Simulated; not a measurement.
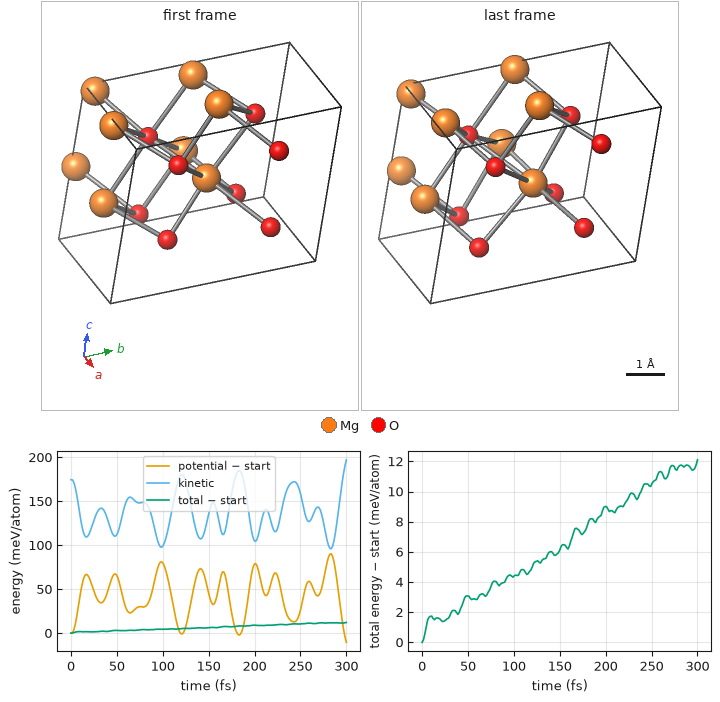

A Born-Oppenheimer molecular dynamics run of a 16-atom cell of MgO, 300 fs long. It starts from the last geometry of an earlier run, with fresh velocities. A ball-and-stick model of the reduced simulation cell, seen slightly off an axis. Bonds to atoms that aren't drawn are left out. Lengths and directions refer to the drawn axes.

The calculation used an electronic-structure code, DFT PBE-D3(BJ), scalar-relativistic, plane waves, PAW. Set-up: plane-wave cutoff 420 eV; k-point mesh 2 × 2 × 2; Fermi-Dirac smearing 0.05 eV; low-accuracy preset; constant energy (NVE); velocities drawn for 1440 K; time step 1.5 fs.

Input file:
```yaml
accuracy: low
crystal:
  lattice:
    - [0.0, 4.2251, 4.2251]
    - [4.2251, 0.0, 4.2251]
    - [4.2251, 4.2251, 0.0]
  atoms:
    - { symbol: Mg, position: [0.01644309, 0.05356396, -0.04870623] }
    - { symbol: O, position: [0.25590197, 0.30250526, 0.18451282] }
    - { symbol: Mg, position: [0.0098989, 0.02206468, 0.46879427] }
    - { symbol: O, position: [0.26240302, 0.28298877, 0.69405499] }
    - { symbol: Mg, position: [0.03498544, 0.52933193, -0.06664858] }
    - { symbol: O, position: [0.29798021, 0.76300447, 0.20986725] }
    - { symbol: Mg, position: [0.03135982, 0.54569849, 0.43702995] }
    - { symbol: O, position: [0.26521477, 0.80339627, 0.70384281] }
    - { symbol: Mg, position: [0.51138425, 0.02041309, -0.05618915] }
    - { symbol: O, position: [0.75813804, 0.31037293, 0.22773149] }
    - { symbol: Mg, position: [0.50153752, 0.03855635, 0.43276679] }
    - { symbol: O, position: [0.72599663, 0.31337479, 0.69619565] }
    - { symbol: Mg, position: [0.50994817, 0.53541135, -0.05973532] }
    - { symbol: O, position: [0.78475054, 0.8131376, 0.18171465] }
    - { symbol: Mg, position: [0.50278227, 0.53653917, 0.45907839] }
    - { symbol: O, position: [0.78552731, 0.79044499, 0.68224363] }
basis:
  ecutwfc: 420.0
kpoints:
  mp_grid: { grid: [2, 2, 2] }
hamiltonian:
  xc: pbe
  dispersion: d3bj
scf:
  occupations: { method: fermi_dirac, width: 0.05 }
  lower_state_search: "off"
  convergence: { dr2_threshold: 0.1 }
  max_iter: 51
md:
  timestep: 1.5
  n_steps: 200
  ensemble: nve
  temperature: 1440.0
  initial_velocities: maxwell_boltzmann
  seed: 693669
```

Launched with:
```bash
dft run input.yaml --threads 1 --pin off --max-ram 3072MiB --backend cpu --events-out ev --progress --plain --runs-dir out
```

**How well is the energy conserved, and can the run be trusted?**

The total energy stays between 0 and 12 meV per atom of its start. A straight-line fit has a slope that amounts to +12 meV per atom over 300 fs (8.5 % of the mean kinetic energy), and the ripple about it is 1.3 % of the kinetic energy's fluctuation. That is tolerable for a short run, though not tight (an offset or drift over 2 % of the kinetic energy, or a ripple over 7 %). The self-consistency threshold is loose, so the forces are noisy. Over the second half the temperature averages 1159 K (spread ±199 K). The potential energy in the second half lies on average 43.5 meV per atom above the first frame.

Limits of the set-up: the program's low-accuracy preset was used.

Cost: 5.1 min on 1 thread of Arm Neoverse V2, with other jobs on the host, peak memory 0.45 GiB.
